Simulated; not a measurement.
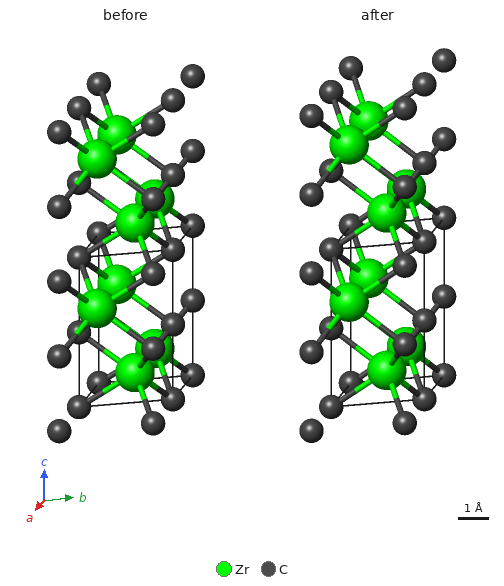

Left: a symmetric starting cell of ZrC. Right: the same structure after one change, at the same scale. Style: ball-and-stick. Shown: the cell of the calculation, repeated 2 × 1 × 2 with one cell outlined, slightly off an axis.

Computed with DFT PBEsol, scalar-relativistic, plane waves, PAW. (plane-wave cutoff 420 eV; k-point mesh 15 × 15 × 8; occupations gaussian; smearing width 0.1 eV; no spin polarisation)

Q: What distinguishes the right structure from the left one?

A: The cell is strained by +5.3 % along c and −0.7 % across it (volume +3.9 %), the atoms keeping their fractional coordinates. No relaxation follows. The starting cell wasn't computed here and needn't be at equilibrium, so the pressure needn't be due to the change alone.

Q: And its effect?

A: Near-neighbour distances before and after: C–Zr 2.363 → 2.392 Å. The space group stays P6_3/mmc (No. 194). The pressure is −14.7 GPa (not all of it need come from the change, since the unchanged cell can be under pressure at this level too). The principal stresses (compression positive) are −21.0 GPa along c and −11.5 GPa across it. All forces vanish by symmetry.

Cost: the PBEsol single point behind this (4 atoms in its input) needed 5.5 s of wall time on one thread (processor not recorded). The program was a development build.
